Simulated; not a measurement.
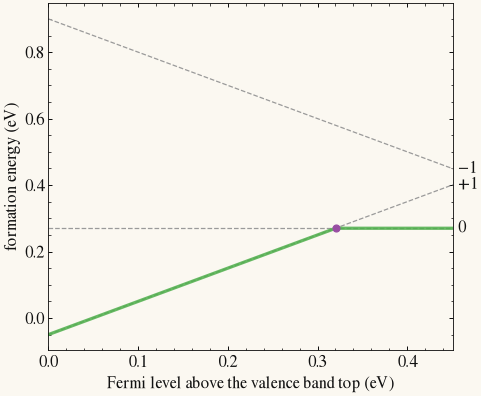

Caption: Formation energy of each charge state against the Fermi level for substitution (removed Si, added P) in Si. The thick line follows the lowest charge state; the axis spans the host's computed gap.

The stable charge changes at 0.32 eV (+1/0) above the valence band top. Of the charges run, the lowest is +1 at the valence band top, +1 at mid-gap and 0 at the conduction band bottom, 0.45 eV higher. With the Fermi level at mid-gap the formation energy is 0.2 eV against the elements' standard states.

Method: charge states of a point defect in a periodic supercell, each relaxed, energies over the elements' standard states with the Fermi level at the host's valence band top, point-charge and potential alignment terms added, no band filling term, levels over that top; plane waves with PAW datasets; energies extrapolated to zero smearing. Level: PBE, allowed.

host atoms in supercell 36; wave cutoff 420 eV; k mesh 2×2×2; occupations Gaussian; smearing width 0.02 eV; k shift (0.5, 0.5, 0.5) (mesh steps); start displacement 0.05 Å; defect kind substitution; removed element Si; added element P; defect place (0.3333, 0.6667, 0.0629) (fraction of the host cell vector); host gap 0.451 eV; static dielectric xx yy zz (12.62, 12.62, 13.71).

Structure:
```yaml
crystal:
  lattice:
    - [3.85130, 0.00000, 0.00000]
    - [-1.92560, 3.33530, 0.00000]
    - [0.00000, 0.00000, 6.36500]
  atoms:
    - { symbol: Si, position: [0.33333, 0.66667, 0.06290] }
    - { symbol: Si, position: [0.66667, 0.33333, 0.56290] }
    - { symbol: Si, position: [0.33333, 0.66667, 0.43710] }
    - { symbol: Si, position: [0.66667, 0.33333, 0.93710] }
```

Limits of the calculation: a crossing between the sampled k points may be missed; charged cell in a neutralising background; coarse k mesh; fractional moment from partly filled bands; narrow smearing for a metal; potential alignment in doubt; random start near the defect, other minima possible; small supercell.

Wall-clock times with 36 atoms in the input: PBE single point, 6.1 s on 4 threads of AMD EPYC 7R43 (Zen 3); PBE relaxation (3 runs), 22 s to 1.9 min each on 4 threads of virtual AMD Turin (Zen 5). Launch command: `dft run input.yaml --threads 4 --pin off --max-ram 10240MiB --backend cpu --events-out ev --progress --plain --runs-dir out`. This isn't a like-for-like benchmark. The machines were shared, so the times are rough. The program was a development build.
